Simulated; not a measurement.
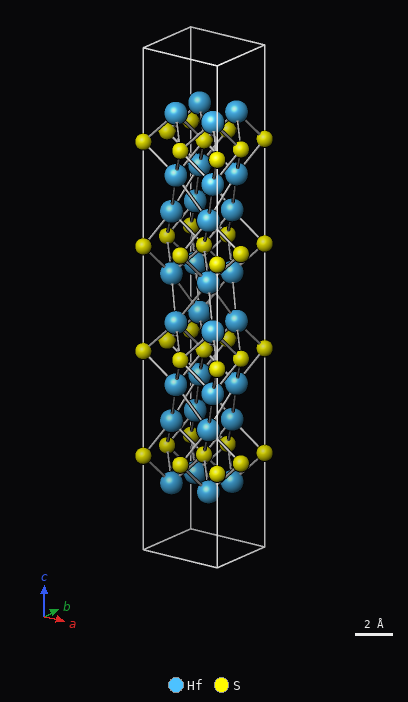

*The structure as given in the input (ball-and-stick view of the 2 × 2 repeat of the cell, with the vacuum cut short, seen slightly off an axis). An atom can appear more than once, as a periodic image.*

## Run report: Hf₂S, single-point calculation (part 1 of 2)

System: Hf₂S (slab, 12 atoms in the cell).
Method: DFT PBEsol, scalar-relativistic, plane waves, PAW, no spin polarisation.

The structure derives from a Materials Project entry. It belongs to a series of runs on one base structure; here: (0 0 1) slab cut from the bulk. Figures and captions count atoms from 1; the log counts them from 0 in places.

## Output
```
Engine: dft, aarch64-unknown-linux-gnu
Pseudopotentials: kind: paw
Pseudopotential: Hf, paw, valence charge 26, recommended cutoff 420 eV (normal), Hf.paw
Pseudopotential: S, paw, valence charge 6, recommended cutoff 420 eV (normal), S.paw
Functional definition: PBEsol
  exchange = pbesol_x
  correlation = pbesol_c
Crystal: 12 atoms, lattice volume = 348.803 Å³
Basis set: ecut = 420 eV, 6913 PW (Γ), exchange–correlation on 48×48×486 points (8 copies of the dense FFT grid, shifted against one another)
Bands: 140, of which v1, the nominal top of the filled ones, is band 116 counted from 1 (115 counted from 0)
Symmetry: 6 space group operations
k-points: 19 of 144 (time reversal used)
Non-local potential: Hf, projectors of the file, l = 0: 3, l = 1: 2, l = 2: 2, l = 3: 3
Non-local potential: S, projectors of the file, l = 0: 2, l = 1: 2, l = 2: 2
PAW form: soft (Blöchl's): semilocal exchange-correlation on the pseudo side does not see the compensation charge
PAW frozen core: Hf, regenerated for the run's functional, and the local potential with it (the file was generated under x = pbe(κ = 0.804, μ = 0.2195149727645171), c = pbe(β = 0.06672455060314922))
PAW frozen core: S, regenerated for the run's functional, and the local potential with it (the file was generated under x = pbe(κ = 0.804, μ = 0.2195149727645171), c = pbe(β = 0.06672455060314922))
PAW one-centre angular grid: Hf, 590 points (default); XC on 64 Gauss nodes
PAW one-centre angular grid: S, 110 points (default); XC on 64 Gauss nodes
Initial density: superposition of atomic densities (neutral atoms: chi_scale 0, normalization atom), corrected by the library's trained network
Initial wavefunctions: pseudopotential atomic-orbital guess
Functional: x = pbesol(κ = 0.804, μ = 0.12345679012345678), c = pbesol(β = 0.046)
SCF iter   1: F=—  HF=-128334.311993 eV  |F-HF|=—  |Δ(HF+E_count)|=         —  Δρ=8.66e-3  dr2=1.46e1  ethr=1.77e-3  p=0.000 e·Å  D=3.80e-13 V/Å  ΔV_dip=-0.00 eV  dr2_dipole=2.45e-5  V_vac-E_F(+/−)=4.94/4.94 eV  ⟨swp⟩=7.0  Hψ=9771  notcnv=0  defer=31
efield: sawtooth ramp at fractional position 0.9800 (placed from the atoms, in the widest stretch of the axis that holds none; the zero of the levels goes with the place), width 0.0400; the density the first Hamiltonian is built on has a dipole p = 0.000 e·Å; the dipole correction subtracts the counter field D = 3.80e-13 V/Å, which shifts the + side's vacuum level by -0.00 eV against the − side's; the planar-averaged density in the ramp window peaks in size at 3.5e-5 e/Å³
preconditioner: auto → LDOS  [metal: Δε(μ)=0.013 eV  Ē_g=16.980 eV  σ=0.100 eV  W_gap=0.07  n_scr=118 (ndim 8)  ℏωp=29.2 eV  f_vac=0.322  D(μ)=9.05/eV (n_scr^D=24)  β→1.0]
SCF iter   2: F=—  HF=-128334.118505 eV  |F-HF|=—  |Δ(HF+E_count)|=   1.93e-1  Δρ=3.89e-3  dr2=6.61e-1  ethr=1.77e-3  p=-0.000 e·Å  D=-4.41e-6 V/Å  ΔV_dip=0.00 eV  dr2_dipole=6.42e-5  V_vac-E_F(+/−)=4.59/4.59 eV  ⟨swp⟩=2.0  Hψ=3218  notcnv=0  defer=286
SCF iter   3: F=—  HF=-128334.096882 eV  |F-HF|=—  |Δ(HF+E_count)|=   2.16e-2  Δρ=1.68e-3  dr2=5.13e-2  ethr=2.85e-4  p=-0.000 e·Å  D=-8.77e-7 V/Å  ΔV_dip=0.00 eV  dr2_dipole=3.83e-6  V_vac-E_F(+/−)=4.59/4.59 eV  ⟨swp⟩=2.0  Hψ=4191  notcnv=0  defer=286
SCF iter   4: F=—  HF=-128334.091985 eV  |F-HF|=—  |Δ(HF+E_count)|=   4.90e-3  Δρ=4.66e-4  dr2=3.02e-3  ethr=2.21e-5  p=0.000 e·Å  D=3.32e-7 V/Å  ΔV_dip=-0.00 eV  dr2_dipole=1.12e-7  V_vac-E_F(+/−)=4.55/4.55 eV  ⟨swp⟩=2.3  Hψ=4131  notcnv=0  defer=286
SCF iter   5: F=—  HF=-128334.092090 eV  |F-HF|=—  |Δ(HF+E_count)|=   1.05e-4  Δρ=2.74e-4  dr2=1.37e-3  ethr=1.30e-6  p=0.000 e·Å  D=1.11e-6 V/Å  ΔV_dip=-0.00 eV  dr2_dipole=4.89e-11  V_vac-E_F(+/−)=4.50/4.50 eV  ⟨swp⟩=2.8  Hψ=4325  notcnv=0  defer=286
SCF iter   6: F=—  HF=-128334.091896 eV  |F-HF|=—  |Δ(HF+E_count)|=   1.94e-4  Δρ=7.58e-5  dr2=9.37e-5  ethr=5.91e-7  p=0.000 e·Å  D=6.78e-7 V/Å  ΔV_dip=-0.00 eV  dr2_dipole=7.75e-8  V_vac-E_F(+/−)=4.48/4.48 eV  ⟨swp⟩=2.0  Hψ=3767  notcnv=0  defer=286
SCF iter   7: F=—  HF=-128334.091930 eV  |F-HF|=—  |Δ(HF+E_count)|=   3.40e-5  Δρ=4.69e-5  dr2=3.95e-5  ethr=4.04e-8  p=0.000 e·Å  D=1.53e-7 V/Å  ΔV_dip=-0.00 eV  dr2_dipole=4.07e-11  V_vac-E_F(+/−)=4.47/4.47 eV  ⟨swp⟩=2.6  Hψ=5124  notcnv=0  defer=284
SCF iter   8: F=—  HF=-128334.091932 eV  |F-HF|=—  |Δ(HF+E_count)|=   2.13e-6  Δρ=2.14e-5  dr2=8.85e-6  ethr=1.70e-8  p=-0.000 e·Å  D=-1.18e-7 V/Å  ΔV_dip=0.00 eV  dr2_dipole=2.21e-9  V_vac-E_F(+/−)=4.46/4.46 eV  ⟨swp⟩=2.2  Hψ=3400  notcnv=0  defer=284
SCF iter   9: F=—  HF=-128334.091933 eV  |F-HF|=—  |Δ(HF+E_count)|=   1.22e-6  Δρ=8.36e-6  dr2=3.12e-7  ethr=3.81e-9  p=-0.000 e·Å  D=-8.87e-8 V/Å  ΔV_dip=0.00 eV  dr2_dipole=1.49e-9  V_vac-E_F(+/−)=4.45/4.45 eV  ⟨swp⟩=2.2  Hψ=3429  notcnv=0  defer=284
SCF iter  10: F=—  HF=-128334.091933 eV  |F-HF|=—  |Δ(HF+E_count)|=   2.06e-7  Δρ=3.86e-6  dr2=1.40e-7  ethr=4.31e-11  p=-0.000 e·Å  D=-3.95e-8 V/Å  ΔV_dip=0.00 eV  dr2_dipole=3.42e-12  V_vac-E_F(+/−)=4.45/4.45 eV  ⟨swp⟩=19.4  Hψ=26432  notcnv=0
SCF iter  11: F=-128334.091933 eV  HF=-128334.091933 eV  |F-HF|=2.91e-8  |Δ(HF+E_count)|=   1.66e-8  Δρ=1.64e-6  dr2=3.91e-8  ethr=4.31e-11  p=-0.000 e·Å  D=-2.20e-8 V/Å  ΔV_dip=0.00 eV  dr2_dipole=4.01e-12  V_vac-E_F(+/−)=4.45/4.45 eV  ⟨swp⟩=9.7  Hψ=19769  notcnv=0
SCF 1 converged in 11 iterations: F = -128334.091933 eV  dr2 = 3.91e-8
  greatest PAW one-centre occupation: 0.998 electrons in one spin orbital (limit 2), on the Hf atom at site 0 (counted from 0), in its partial waves of l = 3
```

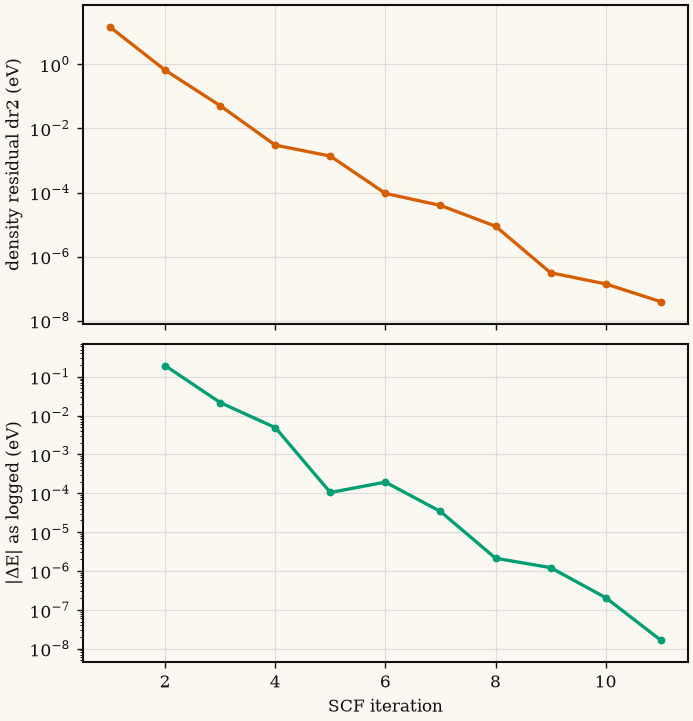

*Convergence of the self-consistent field: density residual dr2 and size of the energy change against the SCF iteration.*

The residual falls at every step.

```
WARN: The output density's exchange-correlation potential varies sharply where the density is thin. Do not read a vacuum level from v_tot or v_xc, or from such a field of the output density. On a cell that repeats whose density bears no net charge and no dipole along the vacuum's axis use v_es (v_loc + v_h of the components); under efield.dipole_correction with no amplitude use v_es + v_field, which holds any external_charges[].barrier, or the levels of the report's work_function block, which leave it out; under a non-zero efield.amplitude the vacuum is tilted and has no level; on a cell that repeats and bears such a dipole with no correction it is tilted too, and efield.dipole_correction with no amplitude gives each side of its ramp a level where efield: is served; in a cell that repeats whose density bears a net charge (total_charge, or a fill off its count) it is curved and has none; of a slab under crystal.periodic whose density bears no net charge use v_es, which has a level on each side, short of where the two are joined; of another it falls or rises all the way out and has none; of a slab beside external_charges read slab_vacuum_level instead, which it has where they leave it neutral. The grid or the basis barely resolves most such structure, and the values can differ between equally converged runs; as a rule a tighter scf.convergence.dr2_threshold does not remove it. Where the density itself ripples (under the LDA too) a higher basis.ecutwfc lessens it. The files hold the spikes' plane waves up to the density's cutoff. Files: v_tot_of_output_density and the like, and their columns of v_z.tsv (output.write_potential); v_xc_of_output_density and the like, and their columns of v_comp_z.tsv (output.write_potential_components). Measured: with its Gaussian average of σ = 0.25 Å subtracted twice, the exchange-correlation potential is over 0.1 eV at 1574 of the grid points where the equally averaged density (valence and model cores) is under 1e-3 e/Å³, and 1.30 eV at the most among them, at an averaged density of 1.6e-7 e/Å³. The input density's (outcome.potential() and, of a run that writes arrays, v_tot and v_xc) is over 0.1 eV, so measured, at 2 points of its own thin density, 0.113 eV at the most. See output.write_potential in the manual, Limitations
SCF converged after 11 iterations
Free energy (F): -128334.091933 eV
Harris-Foulkes:  -128334.091933 eV  (|F-HF|=2.91e-8)
Internal energy: -128334.040650 eV  (E = F + TS)
E sigma→0 (E₀):  -128334.066292 eV
Entropy (-TS):   -0.051283 eV (-4.274 meV/atom)
Fermi energy:    10.672463 eV
Dipole field:    D = 0.000002 V/Å  (p = 0.000004 e·Å, saw-weighted, corrected)
Work function:   Φ+ = 4.4517 eV   Φ− = 4.4518 eV
Levels:          The Fermi level and band energies are counted from a zero that moves with the ramp; work functions are not
--- Per-component energies (eV) ---
  E_band       = -1642.635859
  E_kinetic    = 3824.859780
  E_local      = -415801.373200  (includes V_loc(G=0)·N_el)
  E_nonlocal   = -9798.229853
  E_hartree    = 205634.027087
  E_xc         = -2768.795716
  E_vxc        = -2481.170735  (∫ρ·V_xc dr)
  E_paw        = -56790.658710  (= ΣΔE_a)
  E_vpaw       = 11345.362657  (= ΣTr[D̂ρ^β])
  E_aug_tail   = -0.000004  (compensation charges beyond the density's cutoff)
  E_efield     = 0.000000  (sawtooth field / dipole correction)
  E_vefield    = 0.000000  (∫n·V_field dr)
  E_ewald      = 147355.873436
  E_core_change = 10.256530  (= ΣΔE_core)
  E_smearing   = -0.051283  (= −TS)
  E_closure    = 0.000000  (closes the sum)
  Σ components = -128334.091933   (vs F -128334.091933, Δ=0.00e0)
--- Forces (eV/Å), atoms counted from 1 ---
  atom   1  Hf     0.00000000     0.00000000     0.35142448
  atom   2  S      0.00000000     0.00000000    -0.18189258
  atom   3  Hf    -0.00000000     0.00000000    -0.22457015
  atom   4  Hf     0.00000000     0.00000000     0.04510107
  atom   5  S      0.00000000    -0.00000000     0.01038755
  atom   6  Hf     0.00000000     0.00000000     0.00450685
  atom   7  Hf     0.00000000     0.00000000    -0.00450664
  atom   8  S     -0.00000000     0.00000000    -0.01038819
  atom   9  Hf     0.00000000    -0.00000000    -0.04510006
  atom  10  Hf     0.00000000     0.00000000     0.22457059
  atom  11  S      0.00000000    -0.00000000     0.18189116
  atom  12  Hf    -0.00000000    -0.00000000    -0.35142375
  max |Σ_I F_I| component: 3.19e-7 eV/Å
--- Stress (GPa, compression-positive) ---
       -2.390925      -0.000000      -0.000000
        0.000000      -2.390925      -0.000000
       -0.000000       0.000000      -0.700064
  P = ⅓ Tr σ = -1.8273 GPa (-18.273 kbar)
--- Band table (eV; the first three rows and the last of 19) ---
  k-point 0: bands = ["-51.8553", "-51.8553", "-51.4453", "-51.3981", "-51.3839", "-51.3838", "-51.3215", "-51.3215", "-20.7391", "-20.7391", "-20.4887", "-20.3914", "-20.3593", "-20.2322", "-20.2322", "-20.2322", "-20.2322", "-20.0080", "-19.9536", "-19.9536", "-19.9083", "-19.8900", "-19.8900", "-19.8891", "-19.8891", "-19.8875", "-19.8540", "-19.8540", "-19.7842", "-19.7842", "-19.7841", "-19.7841", "-4.7945", "-4.7326", "-4.6110", "-4.6075", "-1.8684", "-1.8684", "-1.8443", "-1.8443", "-1.8443", "-1.8443", "-1.8280", "-1.8280", "-1.8280", "-1.8280", "-1.7832", "-1.7832", "-1.7322", "-1.7322", "-1.4164", "-1.4139", "-1.4139", "-1.4046", "-1.4046", "-1.3944", "-1.3812", "-1.3795", "-1.3700", "-1.3700", "-1.3692", "-1.3692", "-1.3556", "-1.3556", "-1.3542", "-1.3538", "-1.3538", "-1.3531", "-1.3390", "-1.3390", "-1.3388", "-1.3388", "-1.3371", "-1.3367", "-1.3312", "-1.3276", "-1.2987", "-1.2987", "-1.2980", "-1.2979", "-1.2974", "-1.2974", "-1.2974", "-1.2974", "-1.2813", "-1.2813", "-1.2813", "-1.2813", "-1.2805", "-1.2805", "-1.2449", "-1.2449", "2.8126", "3.0773", "3.3853", "3.5913", "6.3356", "6.7860", "7.2297", "7.2297", "7.2547", "7.3157", "7.3157", "7.4316", "7.4316", "7.4433", "7.4433", "7.5325", "9.2849", "9.5382", "9.7857", "10.0167", "10.3566", "10.9796", "11.1090", "11.1090", "11.1256", "11.1256", "11.2885", "11.2885", "11.2962", "11.2962", "11.6376", "11.7154", "11.7154", "12.0278", "12.0278", "12.3456", "12.3734", "12.3734", "12.5771", "12.5771", "12.9619", "13.3311", "13.3311", "13.4370", "13.4370", "13.7783", "13.7783", "14.0229"]
```

Run time: the PBEsol single point behind this (12 atoms in its input) needed 3.7 min of wall time on one thread of Arm Neoverse V1, with a peak memory of 0.98 GiB. The command was `dft run input.yaml --threads 1 --pin off --max-ram 2560MiB --backend cpu --events-out ev --progress --plain --runs-dir out`. The host was shared with other jobs. The program was a development build.
